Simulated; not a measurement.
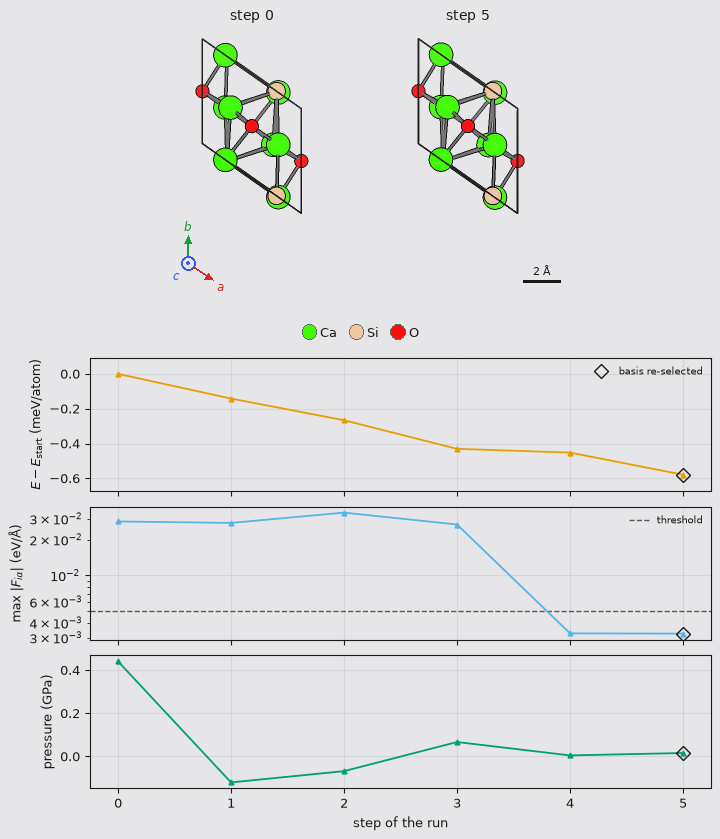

First and last geometry of a relaxation of solid Ca$_{3}$SiO (built on the database structure type), with the history of the run. A ball-and-stick model of the cell of the calculation, seen along the c axis.

These are results of DFT, PBE, plane waves, PAW, not measurements. (plane-wave cutoff 420 eV; k-point mesh 6 × 6 × 6; occupations fermi dirac; smearing width 0.02 eV; no spin polarisation; cell and atoms relaxed; force threshold 0.005 eV/Å)

> Did the run converge, and what did it change?

It converged. The largest moves relative to the cell, 0.063 Å, are those of Ca atoms. Largest moves by element: Ca 0.063 Å, Si 0.001 Å. O stays in place. The drawn cell changes as follows: a = b = c 6.657 → 6.673 Å (+0.2 %); the volume changes by +0.8 %. Near-neighbour distances that change, for instance: Ca–Si 3.553 → 3.629 Å, Ca–Si 3.116 → 3.065 Å, Ca–Si 3.449 → 3.492 Å, Ca–Si 3.211 → 3.188 Å. Bond angles that change, for instance: O–Ca–O 169.0° → 166.0°, O–Ca–O 172.1° → 169.9°, Si–Ca–Si 172.0° → 169.7°. The space group stays Imma (No. 74). After 4 accepted moves (5 points after the start) the energy has fallen by 0.6 meV per atom. Largest force component: 0.028 eV/Å at the start, 0.0032 eV/Å at the end. The pressure goes from 0.44 to 0.02 GPa. The SCF was repeated once at an unchanged geometry on a basis and grid sized afresh for the cell, which shifted the energy by 0.1 meV per atom at most.

```tsv
step	E − E(0), meV/atom	largest force component, eV/Å	pressure, GPa	volume, Å³/atom	note
0	0.00	0.0285	0.44	20.868	
1	-0.14	0.0276	-0.12	21.060	
2	-0.27	0.0338	-0.07	21.046	
3	-0.43	0.0268	0.07	21.017	
4	-0.45	0.0033	0.00	21.035	
5	-0.58	0.0032	0.02	21.035	same geometry, new basis
```

The PBE relaxation behind this (10 atoms in its input) took 29 s (wall time) on 4 threads of Arm Neoverse V2, with a peak memory of 0.79 GiB. Command: `dft run input.yaml --threads 4 --pin off --max-ram 6451MiB --backend cpu --events-out ev --progress --plain --runs-dir out`. The host was shared, so the time is rough. The program was a development build.
